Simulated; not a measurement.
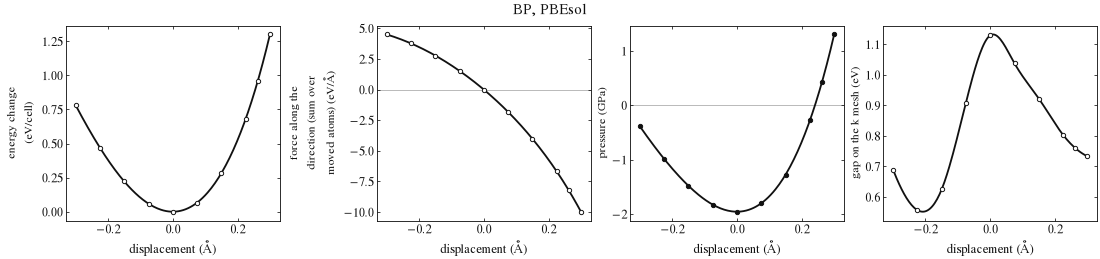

The figure shows the energy change, force along the direction (sum over moved atoms), pressure and gap on the k mesh against displacement for BP, space group F-43m (No. 216).

Cell as given: a = 4.538 Å, b = 4.538 Å, c = 4.538 Å, α = 90.00°, β = 90.00°, γ = 90.00°; 8 atoms.

Calculation: one atom of a crystal moved along a line, all else fixed, by plane-wave density functional theory with PAW datasets, free energies less that of the undisturbed cell, pressure positive in compression; scalar-relativistic. Level: PBEsol, no spin polarisation.

wave cutoff 420 eV; k mesh 6×6×6; occupations Gaussian; smearing width 0.05 eV; k shift (0, 0, 0) (mesh steps); start as given; moved atom 5; direction (0.5774, 0.5774, 0.5774) (Cartesian unit vector).

Tabulate the plotted points.

```tsv
displacement (Å)	energy change (eV/cell)	force along the direction (sum over moved atoms) (eV/Å)	pressure (GPa)	gap on the k mesh (eV)
-0.3000	0.78	4.5	-0.390	0.689
-0.2250	0.47	3.8	-0.989	0.557
-0.1500	0.22	2.8	-1.483	0.625
-0.0750	0.06	1.5	-1.829	0.909
0.0000	0.00	0.0	-1.959	1.129
0.0750	0.07	-1.8	-1.803	1.037
0.1500	0.28	-4.0	-1.277	0.922
0.2250	0.68	-6.7	-0.281	0.803
0.2625	0.96	-8.2	0.428	0.760
0.3000	1.30	-10.0	1.300	0.733
```

Caveats: reference crystal is not relaxed.

Time and hardware: 10 of the runs behind this (PBEsol single point; inputs of 8 atoms) needed 4.6 to 7.7 s of wall time each (median 5.7 s), on 2 threads (processor not recorded). Launch command: `dft run input.yaml --threads 2 --pin off --max-ram 2560MiB --backend cpu --events-out ev --progress --plain --runs-dir out`. The program was a development build.
